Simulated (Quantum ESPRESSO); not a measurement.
Electronic-structure run, with input and output: TaW

TaW (Cmmm, 2 atoms in the cell), computed with Kohn-Sham DFT of a periodic cell, PBEsol, GBRV 1.5 PBEsol, no spin polarisation (Quantum ESPRESSO 7.5).

The structure derives from a Materials Project entry.

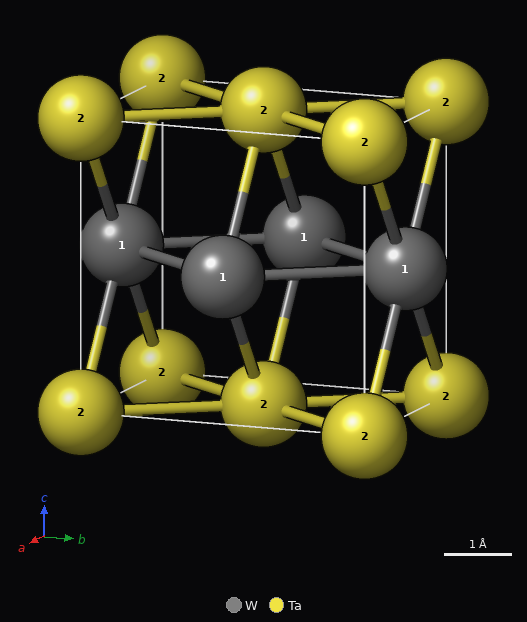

Figure 1. The structure as given in the input (ball-and-stick view of the cell 2 times as large as that of the calculation, set on its symmetry axes, seen slightly off an axis; atoms are numbered from 1 in the order of the input). An atom can appear more than once, as a periodic image.

### Key numbers

| quantity | value |
| --- | --- |
| outcome | converged |
| space group (tolerance 0.01 Å) | Cmmm (65) |
| electrons treated | 27 |
| free energy | −4092.7348 eV |
| Fermi energy | 20.122 eV |
| gap on the k-point mesh | none (metallic) |
| pressure | −5.01 GPa |
| largest force (length of the vector) | under 0.001 eV/Å |
| hardware | 2 threads of Intel Xeon @ 2.50GHz (Skylake/Cascade Lake), 189 GiB of memory available, shared host |
| wall time | 1.7 min (CPU time 3.2 min) |
| peak memory | 0.44 GiB |

Notes on the run: negative rho. Spin–orbit coupling is left out, which matters for Ta and W. The cell is under a tension of 5.0 GPa at this level, so it is not at its volume of zero pressure.

### The input
```
&CONTROL
  calculation = 'scf'
  prefix = 'pwscf'
  outdir = './tmp'
  pseudo_dir = './pseudo'
  tprnfor = .true.
  tstress = .true.
  disk_io = 'low'
/
&SYSTEM
  ibrav = 0
  celldm(1) = 8
  nat = 2
  ntyp = 2
  ecutwfc = 56
  ecutrho = 448
  nbnd = 21
  occupations = 'smearing'
  smearing = 'fd'
  degauss = 0.00367493
/
&ELECTRONS
  conv_thr = 4d-10
  electron_maxstep = 120
  mixing_beta = 0.5
/
ATOMIC_SPECIES
W    183.8400 w_pbesol_v1.2.uspp.F.UPF
Ta   180.9479 ta_pbesol_v1.uspp.F.UPF
CELL_PARAMETERS alat
  0.3812826678717  -0.5449557946910   0.0000000000000
  0.3812826678717   0.5449557946910   0.0000000000000
  0.0000000000000   0.0000000000000   1.0680255869023
ATOMIC_POSITIONS crystal
W      0.5000000000    0.5000000000    0.5000000000
Ta     0.0000000000    0.0000000000    0.0000000000
K_POINTS automatic
10 10 6 0 0 0
```

### File bands.in
```
&CONTROL
  calculation = 'bands'
  prefix = 'pwscf'
  outdir = './tmp'
  pseudo_dir = './pseudo'
  disk_io = 'low'
  verbosity = 'high'
/
&SYSTEM
  ibrav = 0
  celldm(1) = 8
  nat = 2
  ntyp = 2
  ecutwfc = 56
  ecutrho = 448
  nbnd = 21
  occupations = 'smearing'
  smearing = 'fd'
  degauss = 0.00367493
/
&ELECTRONS
  conv_thr = 1d-08
  electron_maxstep = 120
  mixing_beta = 0.5
  diago_full_acc = .true.
  startingwfc = 'random'
/
ATOMIC_SPECIES
W    183.8400 w_pbesol_v1.2.uspp.F.UPF
Ta   180.9479 ta_pbesol_v1.uspp.F.UPF
CELL_PARAMETERS alat
  0.3812826678717  -0.5449557946910   0.0000000000000
  0.3812826678717   0.5449557946910   0.0000000000000
  0.0000000000000   0.0000000000000   1.0680255869023
ATOMIC_POSITIONS crystal
W      0.5000000000    0.5000000000    0.5000000000
Ta     0.0000000000    0.0000000000    0.0000000000
K_POINTS crystal
60
 0.0000000000  0.0000000000  0.0000000000 1
 0.0531971887  0.0531971887  0.0000000000 1
 0.1063943773  0.1063943773  0.0000000000 1
 0.1595915660  0.1595915660  0.0000000000 1
 0.2127887546  0.2127887546  0.0000000000 1
 0.2659859433  0.2659859433  0.0000000000 1
 0.3191831319  0.3191831319  0.0000000000 1
 0.3723803206  0.3723803206  0.0000000000 1
 0.2792852404  0.4042852404  0.0000000000 1
 0.1861901603  0.4361901603  0.0000000000 1
 0.0930950801  0.4680950801  0.0000000000 1
 0.0000000000  0.5000000000  0.0000000000 1
 0.0000000000  0.5000000000  0.1666666667 1
 0.0000000000  0.5000000000  0.3333333333 1
 0.0000000000  0.5000000000  0.5000000000 1
 0.0930950801  0.4680950801  0.5000000000 1
 0.1861901603  0.4361901603  0.5000000000 1
 0.2792852404  0.4042852404  0.5000000000 1
 0.3723803206  0.3723803206  0.5000000000 1
 0.3191831319  0.3191831319  0.5000000000 1
 0.2659859433  0.2659859433  0.5000000000 1
 0.2127887546  0.2127887546  0.5000000000 1
 0.1595915660  0.1595915660  0.5000000000 1
 0.1063943773  0.1063943773  0.5000000000 1
 0.0531971887  0.0531971887  0.5000000000 1
 0.0000000000  0.0000000000  0.5000000000 1
 0.0000000000  0.0000000000  0.3333333333 1
 0.0000000000  0.0000000000  0.1666666667 1
 0.0000000000  0.0000000000  0.0000000000 1
-0.0625000000  0.0625000000  0.0000000000 1
-0.1250000000  0.1250000000  0.0000000000 1
-0.1875000000  0.1875000000  0.0000000000 1
-0.2500000000  0.2500000000  0.0000000000 1
-0.3125000000  0.3125000000  0.0000000000 1
-0.3750000000  0.3750000000  0.0000000000 1
-0.4375000000  0.4375000000  0.0000000000 1
-0.5000000000  0.5000000000  0.0000000000 1
-0.4361901603  0.5638098397  0.0000000000 1
-0.3723803206  0.6276196794  0.0000000000 1
-0.3723803206  0.6276196794  0.1250000000 1
-0.3723803206  0.6276196794  0.2500000000 1
-0.3723803206  0.6276196794  0.3750000000 1
-0.3723803206  0.6276196794  0.5000000000 1
-0.4149202137  0.5850797863  0.5000000000 1
-0.4574601069  0.5425398931  0.5000000000 1
-0.5000000000  0.5000000000  0.5000000000 1
-0.5000000000  0.5000000000  0.3750000000 1
-0.5000000000  0.5000000000  0.2500000000 1
-0.5000000000  0.5000000000  0.1250000000 1
-0.5000000000  0.5000000000  0.0000000000 1
 0.0000000000  0.0000000000  0.5000000000 1
-0.0555555556  0.0555555556  0.5000000000 1
-0.1111111111  0.1111111111  0.5000000000 1
-0.1666666667  0.1666666667  0.5000000000 1
-0.2222222222  0.2222222222  0.5000000000 1
-0.2777777778  0.2777777778  0.5000000000 1
-0.3333333333  0.3333333333  0.5000000000 1
-0.3888888889  0.3888888889  0.5000000000 1
-0.4444444444  0.4444444444  0.5000000000 1
-0.5000000000  0.5000000000  0.5000000000 1
```

Run as:
```bash
OMP_NUM_THREADS=1 mpirun -n 2 pw.x -nk 2 -in pw.in > pw.out
OMP_NUM_THREADS=1 mpirun -n 2 pw.x -nk 2 -in bands.in > bands.out
```

### What the program printed
```
This program is part of the open-source Quantum ESPRESSO suite
     for quantum simulation of materials; please cite
         "P. Giannozzi et al., J. Phys.:Condens. Matter 21 395502 (2009);
         "P. Giannozzi et al., J. Phys.:Condens. Matter 29 465901 (2017);
         "P. Giannozzi et al., J. Chem. Phys. 152 154105 (2020);
          URL
     in publications or presentations arising from this work. More details at

     Message from routine setup:
     using ibrav=0 with symmetry is DISCOURAGED, use correct ibrav instead

     K-points division:     npool     =       2
     Subspace diagonalization in iterative solution of the eigenvalue problem:
     a serial algorithm will be used

     G-vector sticks info
     --------------------
     sticks:   dense  smooth     PW     G-vecs:    dense   smooth      PW
     Sum         949     471    159                36361    12847    2433

     Using Slab Decomposition

     bravais-lattice index     =            0
     lattice parameter (alat)  =       8.0000  a.u.
     unit-cell volume          =     227.2427 (a.u.)^3
     number of atoms/cell      =            2
     number of atomic types    =            2
     number of electrons       =        27.00
     number of Kohn-Sham states=           21
     kinetic-energy cutoff     =      56.0000  Ry
     charge density cutoff     =     448.0000  Ry
     scf convergence threshold =      4.0E-10
     mixing beta               =       0.5000
     number of iterations used =            8  plain     mixing
     Exchange-correlation= SLA  PW   PSX  PSC
                           (   1   4  10   8   0   0   0)

     celldm(1)=   8.000000  celldm(2)=   0.000000  celldm(3)=   0.000000
     celldm(4)=   0.000000  celldm(5)=   0.000000  celldm(6)=   0.000000

     crystal axes: (cart. coord. in units of alat)
               a(1) = (   0.381283  -0.544956   0.000000 )
               a(2) = (   0.381283   0.544956   0.000000 )
               a(3) = (   0.000000   0.000000   1.068026 )

     reciprocal axes: (cart. coord. in units 2 pi/alat)
               b(1) = (  1.311363 -0.917506  0.000000 )
               b(2) = (  1.311363  0.917506 -0.000000 )
               b(3) = ( -0.000000  0.000000  0.936307 )

     PseudoPot. # 1 for W  read from file:
     w_pbesol_v1.2.uspp.F.UPF
     Pseudo is Ultrasoft + core correction, Zval = 14.0
     Generated by new atomic code, or converted to UPF format
     Using radial grid of  923 points,  8 beta functions with:
                l(1) =   0
                l(2) =   0
                l(3) =   0
                l(4) =   1
                l(5) =   1
                l(6) =   2
                l(7) =   2
                l(8) =   3
     Q(r) pseudized with  6 coefficients,  rinner =    1.350   1.350   1.350
                                                       1.350   1.350   1.350
                                                       1.350

     PseudoPot. # 2 for Ta read from file:
     ta_pbesol_v1.uspp.F.UPF
     Pseudo is Ultrasoft + core correction, Zval = 13.0
     Generated by new atomic code, or converted to UPF format
     Using radial grid of  921 points,  7 beta functions with:
                l(1) =   0
                l(2) =   0
                l(3) =   1
                l(4) =   1
                l(5) =   2
                l(6) =   2
                l(7) =   3
     Q(r) pseudized with  6 coefficients,  rinner =    1.300   1.300   1.300
                                                       1.300   1.300   1.300
                                                       1.300

     atomic species   valence    mass     pseudopotential
     W                14.00   183.84000     W ( 1.00)
     Ta               13.00   180.94790     Ta( 1.00)

      8 Sym. Ops., with inversion, found

   Cartesian axes

     site n.     atom                  positions (alat units)
         1        W      tau(   1) = (   0.3812827   0.0000000   0.5340128  )
         2        Ta     tau(   2) = (   0.0000000   0.0000000   0.0000000  )

     number of k points=   124  Fermi-Dirac smearing, width (Ry)=  0.0037

     Number of k-points >= 100: set verbosity='high' to print them.

     Dense  grid:    36361 G-vectors     FFT dimensions: (  36,  36,  60)

     Smooth grid:    12847 G-vectors     FFT dimensions: (  25,  25,  45)

     Initial potential from superposition of free atoms

     starting charge      26.8987, renormalised to      27.0000

     negative rho (up, down):  1.564E-01 0.000E+00
     Starting wfcs are   26 randomized atomic wfcs

     Self-consistent Calculation

     iteration #  1     ecut=    56.00 Ry     beta= 0.50
     Davidson diagonalization with overlap
     ethr =  1.00E-02,  avg # of iterations =  2.4

     Threshold (ethr) on eigenvalues was too large:
     Diagonalizing with lowered threshold

     Davidson diagonalization with overlap
     ethr =  2.61E-04,  avg # of iterations =  1.9

     negative rho (up, down):  1.604E-01 0.000E+00

     total energy              =    -300.80188959 Ry
     estimated scf accuracy    <       0.07654684 Ry

     iteration #  2     ecut=    56.00 Ry     beta= 0.50
     Davidson diagonalization with overlap
     ethr =  2.84E-04,  avg # of iterations =  2.0

     negative rho (up, down):  1.629E-01 0.000E+00

     total energy              =    -300.80101963 Ry
     estimated scf accuracy    <       0.02393710 Ry

     iteration #  3     ecut=    56.00 Ry     beta= 0.50
     Davidson diagonalization with overlap
     ethr =  8.87E-05,  avg # of iterations =  2.3

     negative rho (up, down):  1.644E-01 0.000E+00

     total energy              =    -300.80273571 Ry
     estimated scf accuracy    <       0.06967880 Ry

     iteration #  4     ecut=    56.00 Ry     beta= 0.50
     Davidson diagonalization with overlap
     ethr =  8.87E-05,  avg # of iterations =  1.6

     negative rho (up, down):  1.660E-01 0.000E+00

     total energy              =    -300.81042401 Ry
     estimated scf accuracy    <       0.00025431 Ry

     iteration #  5     ecut=    56.00 Ry     beta= 0.50
     Davidson diagonalization with overlap
     ethr =  9.42E-07,  avg # of iterations =  3.9

     negative rho (up, down):  1.660E-01 0.000E+00

     total energy              =    -300.81045516 Ry
     estimated scf accuracy    <       0.00002368 Ry

     iteration #  6     ecut=    56.00 Ry     beta= 0.50
     Davidson diagonalization with overlap
     ethr =  8.77E-08,  avg # of iterations =  2.0

     negative rho (up, down):  1.659E-01 0.000E+00

     total energy              =    -300.81045811 Ry
     estimated scf accuracy    <       0.00000033 Ry

     iteration #  7     ecut=    56.00 Ry     beta= 0.50
     Davidson diagonalization with overlap
     ethr =  1.22E-09,  avg # of iterations =  3.9

     negative rho (up, down):  1.659E-01 0.000E+00

     total energy              =    -300.81045820 Ry
     estimated scf accuracy    <       0.00000002 Ry

     iteration #  8     ecut=    56.00 Ry     beta= 0.50
     Davidson diagonalization with overlap
     ethr =  9.15E-11,  avg # of iterations =  2.0

     negative rho (up, down):  1.659E-01 0.000E+00

     total energy              =    -300.81045821 Ry
     estimated scf accuracy    <          3.5E-09 Ry

     iteration #  9     ecut=    56.00 Ry     beta= 0.50
     Davidson diagonalization with overlap
     ethr =  1.28E-11,  avg # of iterations =  2.0

     negative rho (up, down):  1.659E-01 0.000E+00

     End of self-consistent calculation

     Number of k-points >= 100: set verbosity='high' to print the bands.

     the Fermi energy is    20.1218 ev

!    total energy              =    -300.81045821 Ry
     estimated scf accuracy    <          1.9E-10 Ry
     smearing contrib. (-TS)   =      -0.00102633 Ry
     internal energy E=F+TS    =    -300.80943188 Ry

     The total energy is F=E-TS. E is the sum of the following terms:
     one-electron contribution =     -30.30912838 Ry
     hartree contribution      =      30.04982663 Ry
     xc contribution           =     -83.05925605 Ry
     ewald contribution        =    -217.49087408 Ry

     convergence has been achieved in   9 iterations

     negative rho (up, down):  1.659E-01 0.000E+00

     Forces acting on atoms (cartesian axes, Ry/au):

     atom    1 type  1   force =     0.00000000    0.00000000    0.00000000
     atom    2 type  2   force =     0.00000000    0.00000000    0.00000000

     Total force =     0.000000     Total SCF correction =     0.000000

     Computing stress (Cartesian axis) and pressure

     negative rho (up, down):  1.659E-01 0.000E+00
          total   stress  (Ry/bohr**3)                   (kbar)     P=      -50.08
  -0.00031379   0.00000000   0.00000000          -46.16        0.00        0.00
   0.00000000  -0.00037940   0.00000000            0.00      -55.81        0.00
   0.00000000   0.00000000  -0.00032818            0.00        0.00      -48.28

=------------------------------------------------------------------------------=
   JOB DONE.
=------------------------------------------------------------------------------=
```

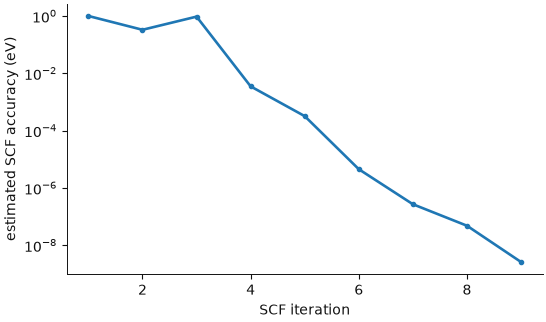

Figure 2. Convergence of the self-consistent field: estimated SCF accuracy against the iteration. The field takes 9 iterations in all.
